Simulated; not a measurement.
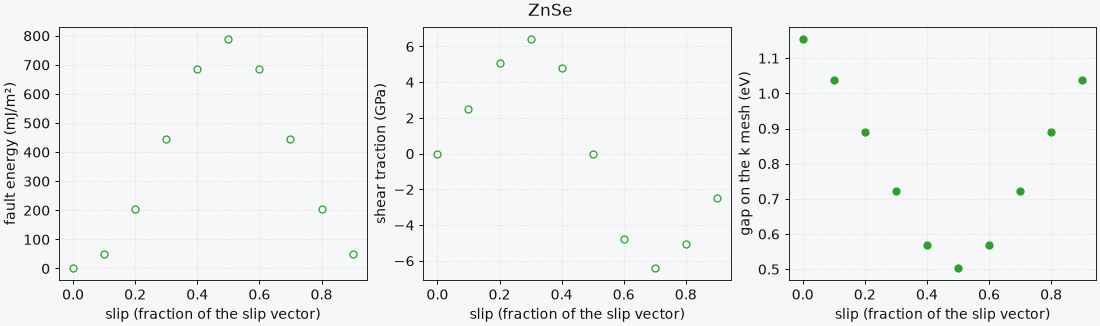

Figure. Fault energy, shear traction and gap on the k mesh against slip for ZnSe, space group F-43m (No. 216).

The points at slip 0.6, 0.7, 0.8 and 0.9 follow from computed ones by symmetry.

The highest fault energy among the points, a lower bound to the barrier to rigid slip along this vector, is 790 mJ/m² at slip 0.5; no local minimum, hence no metastable fault, shows among the points. The shear traction goes from 0.00 GPa at slip 0.0 to −2.51 GPa at 0.9, not monotonically, with a high of 6.43 GPa at 0.3 and a low of −6.43 GPa at 0.7. The gap on the k mesh stays open and runs from 1.155 eV at slip 0.0 to 1.038 eV at 0.9, with its least value, 0.502 eV, at 0.5. The spacing at cut is 2.48 Å.

Computed with an electronic-structure code: rigid slide of a crystal across a plane by tilting cell vector c, one fault a cell, unrelaxed, by plane-wave density functional theory with PAW datasets, free energies less that of the undisturbed cell; scalar-relativistic. Level: PBE, no spin polarisation.

wave cutoff 420 eV; k mesh 8×8×3; occupations Gaussian; smearing width 0.05 eV; k shift (0, 0, 0) (mesh steps); start relaxed; height of the cut 0 (fraction of cell vector c); slip vector (1, 0) (multiples of cell vectors a and b).

Starting cell:
```xyz
6
Lattice="2.8659 -2.8659 0.0000 2.8659 0.0000 -2.8659 5.7318 5.7318 5.7318" Properties=species:S:1:pos:R:3 pbc="T T T"
Zn    7.4038    1.6720    4.5379
Zn    4.5379    1.6720    1.6720
Zn    4.5379   -1.1939   -1.1939
Se    8.8368    3.1049    3.1049
Se    5.9709    0.2390    3.1049
Se    3.1049    0.2390    0.2390
```

Keep in mind: odd k mesh can miss points on the zone edge.

Cost: 6 of the runs behind this (PBE single point; inputs of 6 atoms) took 5 to 18 s of wall time each (median 16 s), on 2 threads of Intel Xeon 6975P-C (Granite Rapids). Launch command: `dft run input.yaml --threads 2 --pin off --max-ram 5120MiB --backend cpu --events-out ev --progress --plain --runs-dir out`. The hosts were shared, so the times are rough. The program was a development build.
